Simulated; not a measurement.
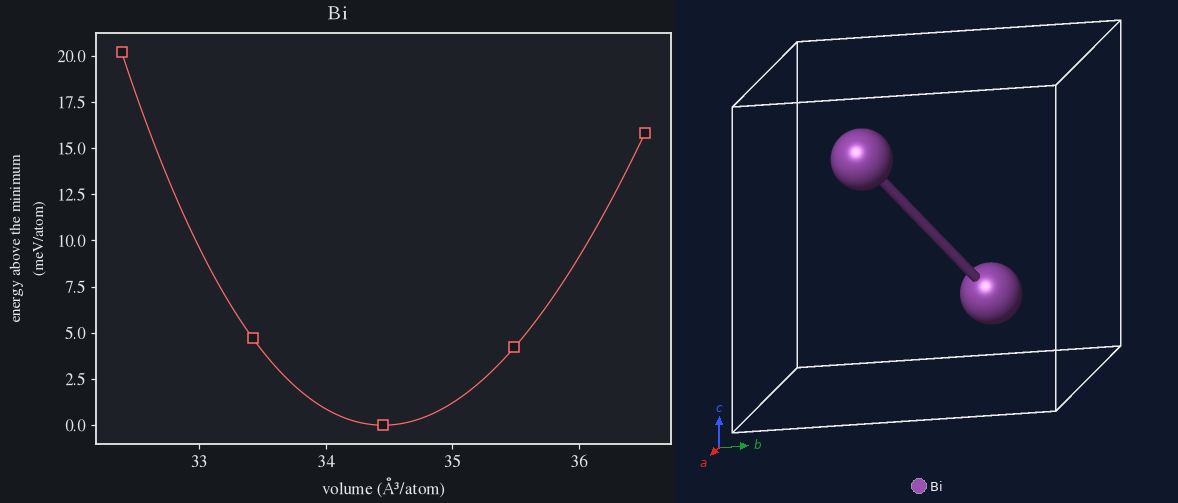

Plotted: energy above the minimum against volume for Bi, space group P6_3/mmc (No. 194). The conventional cell is drawn beside the plot.

Structure:
```xyz
2
Lattice="4.3438 0.0000 0.0000 -2.1719 3.7619 0.0000 0.0000 0.0000 4.2170" Properties=species:S:1:pos:R:3 pbc="T T T"
Bi    0.0000    2.5079    1.0542
Bi    2.1719    1.2540    3.1627
```

Computed with an electronic-structure code: third-order Birch-Murnaghan fit to density functional energies at scaled volumes of the given relaxed cell, shape and atoms relaxed at each volume (as far as symmetry leaves them free); energies count from the fitted minimum; plane waves with PAW datasets, Γ-centred k mesh. Level: r2SCAN, no spin polarisation.

```tsv
setting	value
wave cutoff	500 eV
k mesh	12×12×10
occupations	Gaussian
smearing width	0.1 eV
```

From this curve and the settings, what does the calculation give for the pressure at the same points?

The pressure falls from 3.26 GPa at volume 32.387 Å³/atom to −2.30 GPa at 36.522 Å³/atom, and changes sign near 34.5 Å³/atom.

```
volume (Å³/atom)  pressure (GPa)
          32.387            3.26
          33.421            1.50
          34.454            0.02
          35.488           -1.24
          36.522           -2.30
```

Wall time of the runs with 2 atoms in the input, where recorded: r2SCAN fixed-volume relaxation (4 runs), 32 to 39 s each; r2SCAN cell relaxation, 39 s. They ran on one thread of Intel Xeon Platinum 8488C (Sapphire Rapids). The times give a sense of scale, and aren't a controlled comparison. The hosts were shared, and the program was a development build.
